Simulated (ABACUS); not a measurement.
**Electronic-structure run of Cl (part 2 of 2)**

Continued. System: Cl (4 atoms in the cell). Method: Kohn-Sham DFT of a periodic cell, LDA, SG15 ONCV 1.2 PBE, no spin polarisation (ABACUS 3.10.1); cutoff 816.34 eV, 5×5×3 k-mesh, fermi-dirac of 0.05 eV. The structure derives from an entry of the Crystallography Open Database. It belongs to a series of runs on one base structure; here: functional = LDA.

Geometry of the input (Å; fractional positions):
```
3.1450  -2.2500  0.0000
3.1450  2.2500  0.0000
0.0000  0.0000  8.2100
Cl 0.3700  0.6300  0.4000
Cl 0.1300  0.8700  0.9000
Cl 0.6300  0.3700  0.6000
Cl 0.8700  0.1300  0.1000
```

Output, continued:
```
 PW ALGORITHM --------------- ION=   1  ELEC=   4--------------------------------

 Density error is 1.38505617486e-05
                          Error Threshold = 6.20179474404e-07
----------------------------------------------------------
     Energy           Rydberg                 eV
----------------------------------------------------------
 E_KohnSham     -120.4087674493      -1638.2453264668
 E_Harris       -120.4062851491      -1638.2115530410
 E_Fermi        0.1076318527         1.4644064831
----------------------------------------------------------

 PW ALGORITHM --------------- ION=   1  ELEC=   5--------------------------------

 Density error is 1.16498218165e-06
                          Error Threshold = 4.94662919592e-08
----------------------------------------------------------
     Energy           Rydberg                 eV
----------------------------------------------------------
 E_KohnSham     -120.4087692471      -1638.2453509282
 E_Harris       -120.4120579404      -1638.2900958962
 E_Fermi        0.1076809697         1.4650747547
----------------------------------------------------------

 PW ALGORITHM --------------- ION=   1  ELEC=   6--------------------------------

 Density error is 3.35243189546e-08
                          Error Threshold = 4.16065064875e-09
----------------------------------------------------------
     Energy           Rydberg                 eV
----------------------------------------------------------
 E_KohnSham     -120.4087695117      -1638.2453545274
 E_Harris       -120.4089704694      -1638.2480886971
 E_Fermi        0.1076316557         1.4644038030
----------------------------------------------------------

 PW ALGORITHM --------------- ION=   1  ELEC=   7--------------------------------

 Density error is 1.44930343814e-09
                          Error Threshold = 1.19729710552e-10
----------------------------------------------------------
     Energy           Rydberg                 eV
----------------------------------------------------------
 E_KohnSham     -120.4087695209      -1638.2453546535
 E_KS(sigma->0) -120.4087695209      -1638.2453546534
 E_Harris       -120.4086955940      -1638.2443488256
 E_band         -11.3170647425       -153.9765651334
 E_one_elec     -32.7301680092       -445.3167814224
 E_Hartree      25.4110623110        345.7352396621
 E_xc           -22.5026290957       -306.1639756828
 E_Ewald        -90.5870347269       -1232.4998372104
 E_entropy(-TS) -0.0000000000        -0.0000000000
 E_descf        0.0000000000         0.0000000000
 E_exx          0.0000000000         0.0000000000
 E_Fermi        0.1076274839         1.4643470418
----------------------------------------------------------

 charge density convergence is achieved
 final etot is -1638.2453547 eV
 EFERMI = 1.4643470418 eV
The vacuum level is 6.3377540322 eV

 STATE ENERGY(eV) AND OCCUPATIONS    NSPIN == 1
 1/18 kpoint (Cartesian) = 0.0000 0.0000 0.0000 (1527 pws)
       1       -16.3804      0.0266667
       2       -16.1712      0.0266667
       3       -12.3750      0.0266667
       4       -11.8127      0.0266667
       5       -5.12361      0.0266667
       6       -4.27529      0.0266667
       7       -2.39622      0.0266667
       8       -2.24740      0.0266667
       9       -1.88178      0.0266667
      10       -1.87158      0.0266667
      11      -0.461628      0.0266667
      12      -0.137682      0.0266667
      13       0.139301      0.0266667
      14       0.241645      0.0266667
      15        2.66864    9.23823e-13
      16        3.30739    2.61500e-18
      17        6.64720    2.56022e-47
      18        7.42141    4.82596e-54
      19        8.79047    6.19550e-66
      20        9.91599    1.03737e-75
      21        10.2147    2.63737e-78
      22        10.5051    7.92916e-81
      23        11.4734        0.00000
      24        11.7379        0.00000

 2/18 kpoint (Cartesian) = 0.12296 -0.17187 0.0000 (1540 pws)
       1       -16.3106       0.106667
       2       -16.1383       0.106667
       3       -12.3277       0.106667
       4       -11.8789       0.106667
       5       -5.11401       0.106667
       6       -4.36785       0.106667
       7       -2.66874       0.106667
       8       -2.62878       0.106667
       9       -2.06980       0.106667
      10       -2.05716       0.106667
      11      -0.208645       0.106667
      12     -0.0157327       0.106667
      13      0.0609987       0.106667
      14       0.153378       0.106667
      15        2.69197    2.31753e-12
      16        3.25999    2.69941e-17
      17        7.39742    3.11859e-53
      18        7.88036    1.99195e-57
      19        9.28040    1.37603e-69
      20        9.52353    1.06366e-71
      21        10.0260    4.59225e-76
      22        10.7101    5.25265e-82
      23        11.0770    3.41459e-85
      24        12.2089        0.00000

 3/18 kpoint (Cartesian) = 0.24591 -0.34373 0.0000 (1549 pws)
       1       -16.1721       0.106667
       2       -16.1043       0.106667
       3       -12.2063       0.106667
       4       -12.0393       0.106667
       5       -5.00604       0.106667
       6       -4.67782       0.106667
       7       -3.14641       0.106667
       8       -3.04642       0.106667
       9       -2.18392       0.106667
      10       -2.16972       0.106667
      11      -0.218643       0.106667
      12      -0.217056       0.106667
      13      0.0813916       0.106667
      14       0.150551       0.106667
      15        2.98028    7.25805e-15
      16        3.18341    1.24862e-16
      17        8.21209    2.61743e-60
      18        8.31727    3.19381e-61
      19        9.46846    3.20038e-71
      20        9.68391    4.30323e-73
      21        10.6081    4.04287e-81
      22        11.2441    1.20820e-86
      23        11.4383    2.48585e-88
      24        12.0000        0.00000

 4/18 kpoint (Cartesian) = 0.24591 0.0000 0.0000 (1544 pws)
       1       -16.2990      0.0533333
       2       -16.1100      0.0533333
       3       -12.3141      0.0533333
       4       -11.8229      0.0533333
       5       -5.07318      0.0533333
       6       -4.34970      0.0533333
       7       -2.55994      0.0533333
       8       -2.51933      0.0533333
       9       -2.42429      0.0533333
      10       -2.41154      0.0533333
      11      -0.423774      0.0533333
      12      -0.107482      0.0533333
      13     -0.0424670      0.0533333
      14       0.199075      0.0533333
      15        2.75187    3.49744e-13
      16        3.19215    5.24242e-17
      17        7.75843    1.14097e-56
      18        8.20738    1.43806e-60
      19        9.01104    1.50411e-67
      20        9.68480    2.11381e-73
      21        10.2387    3.26285e-78
      22        10.5603    5.25525e-81
      23        11.1803    2.16553e-86
      24        11.3902    3.25196e-88

 5/18 kpoint (Cartesian) = 0.36887 -0.17187 0.0000 (1555 pws)
       1       -16.1967       0.106667
       2       -16.0605       0.106667
       3       -12.2390       0.106667
       4       -11.9053       0.106667
       5       -5.01493       0.106667
       6       -4.49585       0.106667
       7       -3.10657       0.106667
       8       -3.04239       0.106667
       9       -2.54967       0.106667
      10       -2.38045       0.106667
      11      -0.346451       0.106667
      12      -0.341355       0.106667
      13      0.0277467       0.106667
      14       0.193235       0.106667
      15        2.79935    2.70605e-13
      16        3.10501    5.98918e-16
      17        8.64054    4.97024e-64
      18        8.70810    1.28694e-64
      19        9.30930    7.71984e-70
      20        9.49939    1.72395e-71
      21        10.1451    4.24350e-77
      22        10.7229    4.06739e-82
      23        11.3708    9.57848e-88
      24        11.4436    2.23572e-88

 6/18 kpoint (Cartesian) = 0.12296 0.51560 0.0000 (1513 pws)
       1       -16.1148       0.106667
       2       -16.0877       0.106667
       3       -12.1376       0.106667
       4       -12.0827       0.106667
       5       -4.84612       0.106667
       6       -4.81731       0.106667
       7       -3.15776       0.106667
       8       -3.03914       0.106667
       9       -2.65073       0.106667
      10       -2.46841       0.106667
      11      -0.395151       0.106667
      12      -0.249416       0.106667
      13       0.110031       0.106667
      14       0.234225       0.106667
      15        3.02288    3.09579e-15
      16        3.08730    8.53596e-16
      17        8.64311    4.72157e-64
      18        9.10295    4.78561e-68
      19        9.36174    2.70494e-70
      20        10.3675    4.97131e-79
      21        10.8421    3.75211e-83
      22        10.9317    6.24955e-84
      23        11.3034    3.69028e-87
      24        11.8955        0.00000

[... levels at 12 further k points ...]

------------------------------------------------------------------------------------------
 TOTAL-FORCE (eV/Angstrom)
------------------------------------------------------------------------------------------
                       Cl1         0.0000000000         0.0858994099        -0.2992202783
                       Cl2         0.0000000000        -0.0858994099        -0.2992202783
                       Cl3         0.0000000000        -0.0858994099         0.2992202783
                       Cl4         0.0000000000         0.0858994099         0.2992202783
------------------------------------------------------------------------------------------

----------------------------------------------------------------
 TOTAL-STRESS (KBAR)
----------------------------------------------------------------
       -12.0065106786         0.0000000000         0.0000000000
        -0.0000000000       -18.7050850321        -0.0000000000
         0.0000000000        -0.0000000000       -15.8245207633
----------------------------------------------------------------
 TOTAL-PRESSURE: -15.512039 KBAR

 --------------------------------------------
 !FINAL_ETOT_IS -1638.2453546534595716 eV
 --------------------------------------------
```

Standard output:
```
ABACUS v3.10.1

               Atomic-orbital Based Ab-initio Computation at UStc

 dft_functional readin is: pz
 dft_functional in pseudopot file is: PBE
 Please make sure this is what you need
 UNIFORM GRID DIM        : 40 * 40 * 80
 UNIFORM GRID DIM(BIG)   : 40 * 40 * 80
 ---------------------------------------------------------
 Self-consistent calculations for electrons
 ---------------------------------------------------------
 SPIN    KPOINTS         PROCESSORS  THREADS
 1       18              4           4
 ---------------------------------------------------------
 Use plane wave basis
 ---------------------------------------------------------
 ELEMENT NATOM       XC
 Cl      4
 ---------------------------------------------------------
 Initial plane wave basis and FFT box
 ---------------------------------------------------------
 -------------------------------------------
 SELF-CONSISTENT :
 -------------------------------------------
 START CHARGE      : atomic
 ITER       ETOT/eV          EDIFF/eV         DRHO
 DA1     -1.63814843e+03   0.00000000e+00   1.0940e-01
 DA2     -1.63822891e+03  -8.04798387e-02   6.2103e-03
 DA3     -1.63824465e+03  -1.57360692e-02   1.7365e-04
 DA4     -1.63824533e+03  -6.78691402e-04   1.3851e-05
 DA5     -1.63824535e+03  -2.44613486e-05   1.1650e-06
 DA6     -1.63824535e+03  -3.59923963e-06   3.3524e-08
 DA7     -1.63824535e+03  -1.26056518e-07   1.4493e-09
----------------------------------------------------------------
 TOTAL-STRESS (KBAR)
----------------------------------------------------------------
       -12.0065106786         0.0000000000         0.0000000000
        -0.0000000000       -18.7050850321        -0.0000000000
         0.0000000000        -0.0000000000       -15.8245207633
----------------------------------------------------------------
 TOTAL-PRESSURE: -15.512039 KBAR
```

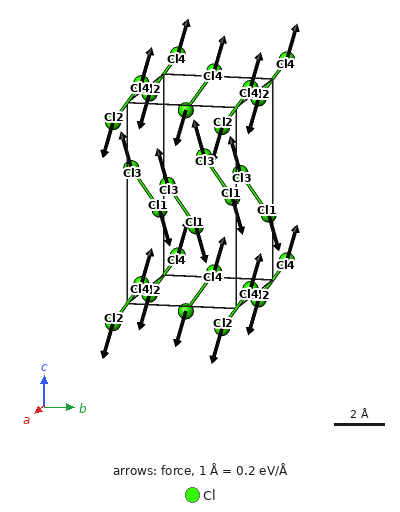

Figure 1. Forces on the atoms as black arrows (ball-and-stick view of the cell 2 times as large as that of the calculation, set on its symmetry axes, seen slightly off an axis; atoms are numbered from 1 in the order of the input). The largest act on all 4 Cl atoms (0.31 eV/Å). The geometry is not a stationary point of this energy.

Results in brief:

- outcome: converged
- space group (tolerance 0.01 Å): Cmce (64)
- electrons treated: 28
- free energy: −1638.2454 eV
- Fermi energy: 1.464 eV
- gap on the k-point mesh: 2.38 eV
- pressure: −1.55 GPa
- largest force (length of the vector): 0.311 eV/Å

Hardware: 4 MPI ranks of AMD EPYC 9R45 (Zen 5). The host was shared with other jobs.
